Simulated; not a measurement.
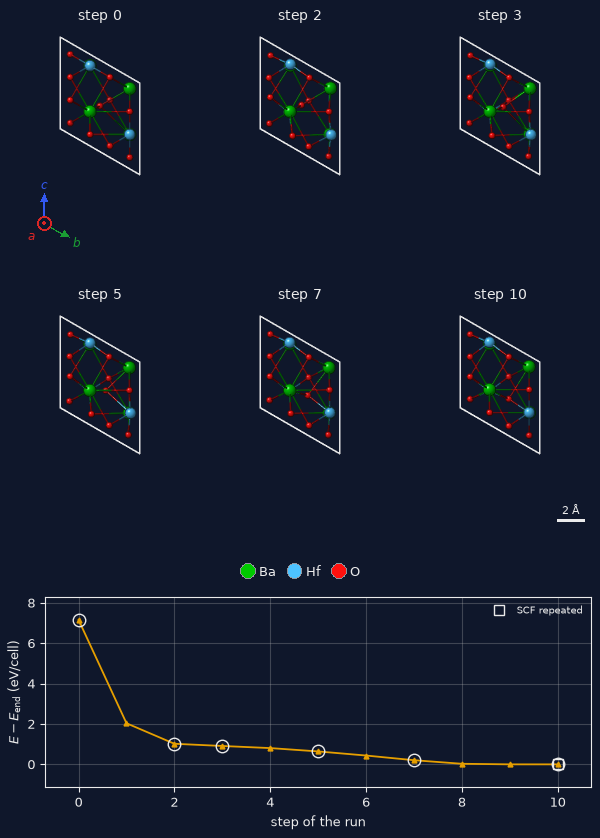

Frames of a relaxation of a defect cell of composition Ba4Hf4O11 (cell charge +2) (started half-way along a vacancy jump, in the symmetry of that start), marked on the history of the run. The picture is a ball-and-stick view of the cell of the calculation (origin shifted), seen along the a axis.

All numbers below come from DFT PBE, scalar-relativistic, plane waves, PAW. Settings: plane-wave cutoff 420 eV; k-point mesh 4 × 4 × 4; occupations gaussian; smearing width 0.05 eV; no spin polarisation; atoms relaxed in a fixed cell; force threshold 0.02 eV/Å; at most 60 steps.

Describe the path.

Answer. After 9 accepted moves (10 points after the start) the energy has fallen by 7.157 eV per cell of the calculation. Largest force component: 23 eV/Å at the start, 0.014 eV/Å at the end. 1 step only repeated the SCF at the same geometry. An O atom moves most: 1.26 Å along [0 1 −1]. By element the largest moves are O 1.26 Å, Hf 0.20 Å, Ba 0.08 Å. The cell stays as it was. Some distances before and after: Hf–O 3.325 → 2.159 Å, Ba–O 3.934 → 3.103 Å, Hf–O 1.487 → 2.076 Å, Ba–O 2.576 → 2.850 Å. New near contacts form: Hf–O (3.33 → 2.16 Å). Bond angles that change, for instance: O–Hf–O 135.0° → 98.4°, Ba–O–Hf 125.3° → 96.7°, O–Hf–O 135.0° → 163.1°. From step 0 to 2: O atoms move most (0.26 Å), energy −6.137 eV per cell of the calculation. From step 2 to 3: an O atom moves most (0.20 Å), energy −0.110 eV per cell of the calculation. From step 3 to 5: an O atom moves most (0.40 Å), energy −0.270 eV per cell of the calculation. From step 5 to 7: an O atom moves most (0.39 Å), energy −0.435 eV per cell of the calculation. From step 7 to 10: an O atom moves most (0.31 Å), energy −0.205 eV per cell of the calculation.

Limits of the set-up: the periodic images lie only 7.3 Å apart, so the values are limited by the cell's size; the cell is charged, on a uniform background, and energies carry no finite-size correction.

The PBE relaxation behind this (19 atoms in its input) took 9.1 min on 4 threads of Arm Neoverse V1, with a peak memory of 1.5 GiB. Command: `dft run input.yaml --threads 4 --pin off --max-ram 9216MiB --backend cpu --events-out ev --progress --plain --runs-dir out`. The host was shared, and the program was a development build.
